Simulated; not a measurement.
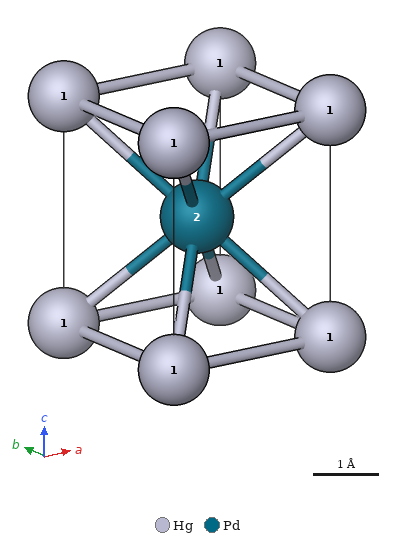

The structure as given in the input (ball-and-stick view of the cell of the calculation, seen at an oblique angle; atoms are numbered from 1 in the order of the input). An atom can appear more than once, as a periodic image. Near neighbours in the periodic cell (some may lie outside the picture): Hg has 4 Hg at 2.98 Å and 8 Pd at 2.80 Å; Pd has 8 Hg at 2.80 Å and 4 Pd at 2.98 Å.

# Elastic-constant calculation, with input and output: HgPd (part 1 of 2)

System: HgPd (P4/mmm, 2 atoms in the cell).
Method: DFT, LDA, PAW with the program's default frozen-core files, scalar-relativistic; elastic constants from stresses of strained cells, no spin polarisation.

The structure derives from an entry of the Crystallography Open Database. It belongs to a series of runs on one base structure; here: PAW files in place of LAPW. Figures and captions count atoms from 1; the log counts them from 0 in places.

## Input
```yaml
crystal:
  lattice:
    - [2.97971415904, 0.0, 0.0]
    - [0.0, 2.97971415904, 0.0]
    - [0.0, 0.0, 3.70193729244]
  atoms:
    - { symbol: Hg, position: [0.0, 0.0, 0.0] }
    - { symbol: Pd, position: [0.5, 0.5, 0.5] }
kpoints:
  mp_grid: { grid: [14, 14, 12] }
scf:
  occupations: { method: fermi_dirac, width: 0.05 }
hamiltonian:
  xc: lda
  pseudopotentials: { kind: paw }
elastic:
  mode: relaxed_ion
  stencil: two_point
  amplitude: 0.003
```

Launch command:
```bash
dft run input.yaml --threads 1 --pin off --max-ram 2560MiB --backend cpu --events-out ev --progress --plain --runs-dir out
```

## Log
```
Engine: dft, aarch64-unknown-linux-gnu
Pseudopotentials: kind: paw
Pseudopotential: Hg, paw, valence charge 20, recommended cutoff 420 eV (normal), Hg.paw
Pseudopotential: Pd, paw, valence charge 18, recommended cutoff 420 eV (normal), Pd.paw
Functional definition: SPW92
  exchange = slater_x
  correlation = pw_c
Crystal: 2 atoms, lattice volume = 32.868 Å³
Basis set: ecut = 420 eV, 617 PW (Γ)
Bands: 23, of which v1, the nominal top of the filled ones, is band 19 counted from 1 (18 counted from 0)
Symmetry: 16 space group operations
Space group: P4/mmm (ITA 123), of the structure as read, at distance tolerance 3.2e-5 Å
k-points: 252 of 2352
Non-local potential: Hg, projectors of the file, l = 0: 3, l = 1: 2, l = 2: 2, l = 3: 1
Non-local potential: Pd, projectors of the file, l = 0: 2, l = 1: 2, l = 2: 2, l = 3: 1
PAW form: soft (Blöchl's): semilocal exchange-correlation on the pseudo side does not see the compensation charge
PAW frozen core: Hg, regenerated for the run's functional, and the local potential with it (the file was generated under x = pbe(κ = 0.804, μ = 0.2195149727645171), c = pbe(β = 0.06672455060314922))
PAW frozen core: Pd, regenerated for the run's functional, and the local potential with it (the file was generated under x = pbe(κ = 0.804, μ = 0.2195149727645171), c = pbe(β = 0.06672455060314922))
PAW one-centre angular grid: Hg, 590 points (default); XC on 64 Gauss nodes
PAW one-centre angular grid: Pd, 590 points (default); XC on 64 Gauss nodes
Initial density: superposition of atomic densities (neutral atoms: chi_scale 0, normalization atom), corrected by the library's trained network
Initial wavefunctions: pseudopotential atomic-orbital guess
Functional: x = slater, c = lda
SCF iter   1: F=—  HF=-20367.566850 eV  |F-HF|=—  |Δ(HF+E_count)|=         —  Δρ=1.41e-2  dr2=6.81e-2  ethr=1.77e-3  ⟨swp⟩=5.7  Hψ=23446  notcnv=0
preconditioner: auto → Kerker (q_TF=auto, 2.795 Å⁻¹)  [metal: Δε(μ)=0.080 eV  Ē_g=11.562 eV  σ=0.050 eV  W_gap=0.38  n_scr=14 (ndim 8)  ℏωp=30.4 eV  f_vac=0.000  D(μ)=0.40/eV (n_scr^D=0)]
SCF iter   2: F=—  HF=-20367.553367 eV  |F-HF|=—  |Δ(HF+E_count)|=   1.35e-2  Δρ=3.92e-3  dr2=2.35e-3  ethr=1.79e-4  ⟨swp⟩=2.1  Hψ=9650  notcnv=0  defer=16
SCF iter   3: F=—  HF=-20367.552776 eV  |F-HF|=—  |Δ(HF+E_count)|=   5.90e-4  Δρ=1.81e-3  dr2=5.06e-4  ethr=6.19e-6  ⟨swp⟩=2.5  Hψ=8341  notcnv=0  defer=16
SCF iter   4: F=—  HF=-20367.552613 eV  |F-HF|=—  |Δ(HF+E_count)|=   1.63e-4  Δρ=2.11e-4  dr2=2.07e-5  ethr=1.33e-6  ⟨swp⟩=2.6  Hψ=10027  notcnv=0  defer=16
SCF iter   5: F=—  HF=-20367.552608 eV  |F-HF|=—  |Δ(HF+E_count)|=   5.25e-6  Δρ=6.62e-5  dr2=3.11e-6  ethr=5.45e-8  ⟨swp⟩=1.9  Hψ=7389  notcnv=0  defer=16
SCF iter   6: F=—  HF=-20367.552609 eV  |F-HF|=—  |Δ(HF+E_count)|=   1.66e-6  Δρ=2.59e-5  dr2=2.61e-7  ethr=8.19e-9  ⟨swp⟩=2.0  Hψ=7919  notcnv=0  defer=16
SCF iter   7: F=—  HF=-20367.552609 eV  |F-HF|=—  |Δ(HF+E_count)|=   7.37e-8  Δρ=4.51e-6  dr2=8.50e-9  ethr=6.86e-10  ⟨swp⟩=2.1  Hψ=8528  notcnv=0  defer=16
SCF iter   8: F=—  HF=-20367.552609 eV  |F-HF|=—  |Δ(HF+E_count)|=   1.33e-9  Δρ=1.09e-6  dr2=3.22e-10  ethr=2.24e-11  ⟨swp⟩=2.1  Hψ=7168  notcnv=0  defer=16
SCF iter   9: F=—  HF=-20367.552609 eV  |F-HF|=—  |Δ(HF+E_count)|=  6.55e-11  Δρ=1.96e-7  dr2=1.28e-11  ethr=8.48e-13 (applied; sched 1.00e-12)  ⟨swp⟩=2.6  Hψ=9859  notcnv=0  defer=16
SCF iter  10: F=—  HF=-20367.552609 eV  |F-HF|=—  |Δ(HF+E_count)|=    0.00e0  Δρ=5.65e-8  dr2=9.79e-13  ethr=3.38e-14 (applied; sched 1.00e-12)  ⟨swp⟩=2.0  Hψ=6872  notcnv=0  defer=16
SCF iter  11: F=-20367.552609 eV  HF=-20367.552609 eV  |F-HF|=7.28e-12  |Δ(HF+E_count)|=  3.64e-12  Δρ=1.11e-8  dr2=2.70e-14  ethr=1.00e-12  ⟨swp⟩=4.2  Hψ=19313  notcnv=0
the search or the solves at the SCF's close seem to have found levels that the self-consistency loop had missed (the run counts 1). By its estimate they hold under 1e-12 electrons; where the run keeps them, the occupations were computed again with them
SCF 1 converged in 11 iterations: F = -20367.552609 eV  dr2 = 2.70e-14
  greatest PAW one-centre occupation: 1.000 electrons in one spin orbital (limit 2), on the Hg atom at site 0 (counted from 0), in its partial waves of l = 0
Crystal: 2 atoms, lattice volume = 32.770 Å³
Symmetry: 8 space group operations
k-points: 448 of 2352
Initial density: handed on by an earlier stage of this run
Initial wavefunctions: those handed on with the density
iter 1 solved again at ethr=1.60e-7 eV; its pass at ethr=3.10e-3 eV (dr2=6.06e-5 eV) is discarded
SCF iter   1: F=—  HF=-20367.552413 eV  |F-HF|=—  |Δ(HF+E_count)|=         —  Δρ=3.21e-4  dr2=3.52e-5  ethr=1.60e-7  ⟨swp⟩=2.2  Hψ=49255  notcnv=0  defer=26
preconditioner: auto → Kerker (q_TF=auto, 2.796 Å⁻¹)  [metal: Δε(μ)=0.009 eV  Ē_g=11.628 eV  σ=0.050 eV  W_gap=0.05  n_scr=14 (ndim 8)  ℏωp=30.4 eV  f_vac=0.000  D(μ)=0.42/eV (n_scr^D=0)]
SCF iter   2: F=—  HF=-20367.552410 eV  |F-HF|=—  |Δ(HF+E_count)|=   2.40e-6  Δρ=1.60e-4  dr2=4.47e-6  ethr=9.25e-8  ⟨swp⟩=2.0  Hψ=12293  notcnv=0  defer=26
SCF iter   3: F=—  HF=-20367.552406 eV  |F-HF|=—  |Δ(HF+E_count)|=   4.63e-6  Δρ=6.67e-5  dr2=1.16e-6  ethr=1.18e-8  ⟨swp⟩=1.6  Hψ=13838  notcnv=0  defer=26
SCF iter   4: F=—  HF=-20367.552400 eV  |F-HF|=—  |Δ(HF+E_count)|=   5.73e-6  Δρ=1.36e-5  dr2=7.64e-8  ethr=3.05e-9  ⟨swp⟩=2.3  Hψ=14047  notcnv=0  defer=26
SCF iter   5: F=—  HF=-20367.552400 eV  |F-HF|=—  |Δ(HF+E_count)|=   2.07e-8  Δρ=4.95e-6  dr2=8.15e-9  ethr=2.01e-10  ⟨swp⟩=2.1  Hψ=13742  notcnv=0  defer=26
SCF iter   6: F=—  HF=-20367.552400 eV  |F-HF|=—  |Δ(HF+E_count)|=   2.40e-9  Δρ=9.60e-7  dr2=4.96e-10  ethr=2.14e-11  ⟨swp⟩=2.1  Hψ=16235  notcnv=0  defer=26
SCF iter   7: F=—  HF=-20367.552400 eV  |F-HF|=—  |Δ(HF+E_count)|=  1.02e-10  Δρ=2.62e-7  dr2=2.04e-11  ethr=1.30e-12  ⟨swp⟩=2.2  Hψ=13575  notcnv=0  defer=26
SCF iter   8: F=—  HF=-20367.552400 eV  |F-HF|=—  |Δ(HF+E_count)|=  1.46e-11  Δρ=7.30e-8  dr2=2.59e-12  ethr=5.37e-14 (applied; sched 1.00e-12)  ⟨swp⟩=2.0  Hψ=15746  notcnv=0  defer=27
SCF iter   9: F=—  HF=-20367.552400 eV  |F-HF|=—  |Δ(HF+E_count)|=  7.28e-12  Δρ=1.99e-8  dr2=2.31e-13  ethr=6.82e-15 (applied; sched 1.00e-12)  ⟨swp⟩=2.3  Hψ=13775  notcnv=0  defer=27
SCF iter  10: F=-20367.552400 eV  HF=-20367.552400 eV  |F-HF|=0.00e0  |Δ(HF+E_count)|=    0.00e0  Δρ=5.42e-9  dr2=1.08e-14  ethr=1.00e-12  ⟨swp⟩=4.0  Hψ=32429  notcnv=0
SCF 2 converged in 10 iterations: F = -20367.552400 eV  dr2 = 1.08e-14
Crystal: 2 atoms, lattice volume = 32.967 Å³
iter 1 solved again at ethr=6.06e-10 eV; its pass at ethr=3.10e-3 eV (dr2=2.30e-7 eV) is discarded
SCF iter   1: F=—  HF=-20367.552403 eV  |F-HF|=—  |Δ(HF+E_count)|=         —  Δρ=1.78e-4  dr2=2.30e-7  ethr=6.06e-10  ⟨swp⟩=2.1  Hψ=47758  notcnv=0  defer=26
preconditioner: auto → Kerker (q_TF=auto, 2.794 Å⁻¹)  [metal: Δε(μ)=0.021 eV  Ē_g=11.575 eV  σ=0.050 eV  W_gap=0.10  n_scr=14 (ndim 8)  ℏωp=30.3 eV  f_vac=0.000  D(μ)=0.44/eV (n_scr^D=0)]
SCF iter   2: F=—  HF=-20367.552407 eV  |F-HF|=—  |Δ(HF+E_count)|=   3.96e-6  Δρ=9.03e-5  dr2=5.66e-8  ethr=6.04e-10  ⟨swp⟩=1.0  Hψ=10278  notcnv=0  defer=26
SCF iter   3: F=—  HF=-20367.552408 eV  |F-HF|=—  |Δ(HF+E_count)|=   1.38e-6  Δρ=3.65e-6  dr2=2.33e-9  ethr=1.49e-10  ⟨swp⟩=1.0  Hψ=10278  notcnv=0  defer=26
SCF iter   4: F=—  HF=-20367.552408 eV  |F-HF|=—  |Δ(HF+E_count)|=  6.40e-10  Δρ=2.81e-7  dr2=2.53e-11  ethr=6.14e-12  ⟨swp⟩=2.0  Hψ=15745  notcnv=0  defer=26
SCF iter   5: F=—  HF=-20367.552408 eV  |F-HF|=—  |Δ(HF+E_count)|=    0.00e0  Δρ=9.81e-8  dr2=4.05e-12  ethr=6.66e-14 (applied; sched 1.00e-12)  ⟨swp⟩=1.5  Hψ=10805  notcnv=0  defer=26
SCF iter   6: F=—  HF=-20367.552408 eV  |F-HF|=—  |Δ(HF+E_count)|=  3.64e-12  Δρ=1.81e-8  dr2=1.29e-13  ethr=1.07e-14 (applied; sched 1.00e-12)  ⟨swp⟩=2.1  Hψ=12186  notcnv=0  defer=26
SCF iter   7: F=-20367.552408 eV  HF=-20367.552408 eV  |F-HF|=3.64e-12  |Δ(HF+E_count)|=    0.00e0  Δρ=3.81e-9  dr2=5.64e-15  ethr=1.00e-12  ⟨swp⟩=3.9  Hψ=30136  notcnv=0
SCF 3 converged in 7 iterations: F = -20367.552408 eV  dr2 = 5.64e-15
iter 1 solved again at ethr=2.26e-7 eV; its pass at ethr=3.10e-3 eV (dr2=8.57e-5 eV) is discarded
SCF iter   1: F=—  HF=-20367.552434 eV  |F-HF|=—  |Δ(HF+E_count)|=         —  Δρ=3.60e-4  dr2=5.77e-5  ethr=2.26e-7  ⟨swp⟩=2.2  Hψ=27503  notcnv=0  defer=17
preconditioner: auto → Kerker (q_TF=auto, 2.796 Å⁻¹)  [metal: Δε(μ)=0.016 eV  Ē_g=11.627 eV  σ=0.050 eV  W_gap=0.08  n_scr=14 (ndim 8)  ℏωp=30.4 eV  f_vac=0.000  D(μ)=0.44/eV (n_scr^D=0)]
SCF iter   2: F=—  HF=-20367.552429 eV  |F-HF|=—  |Δ(HF+E_count)|=   5.03e-6  Δρ=1.79e-4  dr2=7.58e-6  ethr=1.52e-7  ⟨swp⟩=2.0  Hψ=6843  notcnv=0  defer=17
SCF iter   3: F=—  HF=-20367.552419 eV  |F-HF|=—  |Δ(HF+E_count)|=   1.02e-5  Δρ=7.78e-5  dr2=2.28e-6  ethr=1.99e-8  ⟨swp⟩=1.6  Hψ=7328  notcnv=0  defer=17
SCF iter   4: F=—  HF=-20367.552420 eV  |F-HF|=—  |Δ(HF+E_count)|=   1.34e-6  Δρ=1.88e-5  dr2=1.50e-7  ethr=6.00e-9  ⟨swp⟩=1.9  Hψ=7150  notcnv=0  defer=17
SCF iter   5: F=—  HF=-20367.552420 eV  |F-HF|=—  |Δ(HF+E_count)|=   4.64e-8  Δρ=8.13e-6  dr2=2.52e-8  ethr=3.95e-10  ⟨swp⟩=2.3  Hψ=8654  notcnv=0  defer=17
SCF iter   6: F=—  HF=-20367.552420 eV  |F-HF|=—  |Δ(HF+E_count)|=   6.62e-9  Δρ=1.32e-6  dr2=8.02e-10  ethr=6.63e-11  ⟨swp⟩=2.0  Hψ=7595  notcnv=0  defer=17
SCF iter   7: F=—  HF=-20367.552420 eV  |F-HF|=—  |Δ(HF+E_count)|=  1.93e-10  Δρ=2.29e-7  dr2=1.75e-11  ethr=2.11e-12  ⟨swp⟩=2.0  Hψ=7154  notcnv=0  defer=17
SCF iter   8: F=—  HF=-20367.552420 eV  |F-HF|=—  |Δ(HF+E_count)|=  3.64e-12  Δρ=5.01e-8  dr2=5.56e-13  ethr=4.61e-14 (applied; sched 1.00e-12)  ⟨swp⟩=2.4  Hψ=8630  notcnv=0  defer=17
SCF iter   9: F=-20367.552420 eV  HF=-20367.552420 eV  |F-HF|=0.00e0  |Δ(HF+E_count)|=  3.64e-12  Δρ=1.31e-8  dr2=4.71e-14  ethr=1.00e-12  ⟨swp⟩=4.0  Hψ=19072  notcnv=0
SCF 4 converged in 9 iterations: F = -20367.552420 eV  dr2 = 4.71e-14
iter 1 solved again at ethr=8.52e-11 eV; its pass at ethr=3.10e-3 eV (dr2=3.24e-8 eV) is discarded
SCF iter   1: F=—  HF=-20367.552435 eV  |F-HF|=—  |Δ(HF+E_count)|=         —  Δρ=5.64e-5  dr2=3.24e-8  ethr=8.52e-11  ⟨swp⟩=2.6  Hψ=28230  notcnv=0  defer=17
preconditioner: auto → Kerker (q_TF=auto, 2.794 Å⁻¹)  [metal: Δε(μ)=0.028 eV  Ē_g=11.575 eV  σ=0.050 eV  W_gap=0.14  n_scr=14 (ndim 8)  ℏωp=30.3 eV  f_vac=0.000  D(μ)=0.42/eV (n_scr^D=0)]
SCF iter   2: F=—  HF=-20367.552435 eV  |F-HF|=—  |Δ(HF+E_count)|=   3.75e-7  Δρ=2.87e-5  dr2=7.84e-9  ethr=8.52e-11  ⟨swp⟩=1.0  Hψ=5781  notcnv=0  defer=17
SCF iter   3: F=—  HF=-20367.552436 eV  |F-HF|=—  |Δ(HF+E_count)|=   1.30e-7  Δρ=2.94e-6  dr2=8.60e-10  ethr=2.06e-11  ⟨swp⟩=1.0  Hψ=5779  notcnv=0  defer=17
SCF iter   4: F=—  HF=-20367.552436 eV  |F-HF|=—  |Δ(HF+E_count)|=  7.28e-10  Δρ=6.13e-7  dr2=5.61e-11  ethr=2.26e-12  ⟨swp⟩=2.0  Hψ=8866  notcnv=0  defer=17
SCF iter   5: F=—  HF=-20367.552436 eV  |F-HF|=—  |Δ(HF+E_count)|=  2.55e-11  Δρ=5.97e-8  dr2=1.60e-12  ethr=1.48e-13 (applied; sched 1.00e-12)  ⟨swp⟩=1.5  Hψ=6786  notcnv=0  defer=17
SCF iter   6: F=—  HF=-20367.552436 eV  |F-HF|=—  |Δ(HF+E_count)|=    0.00e0  Δρ=1.95e-8  dr2=2.23e-13  ethr=4.21e-15 (applied; sched 1.00e-12)  ⟨swp⟩=2.0  Hψ=7810  notcnv=0  defer=17
SCF iter   7: F=-20367.552436 eV  HF=-20367.552436 eV  |F-HF|=0.00e0  |Δ(HF+E_count)|=  7.28e-12  Δρ=6.81e-9  dr2=2.59e-14  ethr=1.00e-12  ⟨swp⟩=4.0  Hψ=18190  notcnv=0
SCF 5 converged in 7 iterations: F = -20367.552436 eV  dr2 = 2.59e-14
Symmetry: 4 space group operations
k-points: 688 of 2352
iter 1 solved again at ethr=8.08e-8 eV; its pass at ethr=3.10e-3 eV (dr2=3.07e-5 eV) is discarded
```

Run time: the LDA elastic-constant run behind this (2 atoms in its input) needed 1.9 min (wall time) on one thread of Arm Neoverse V2, with a peak memory of 0.68 GiB. The host was shared, so the time is rough. The program was a development build.
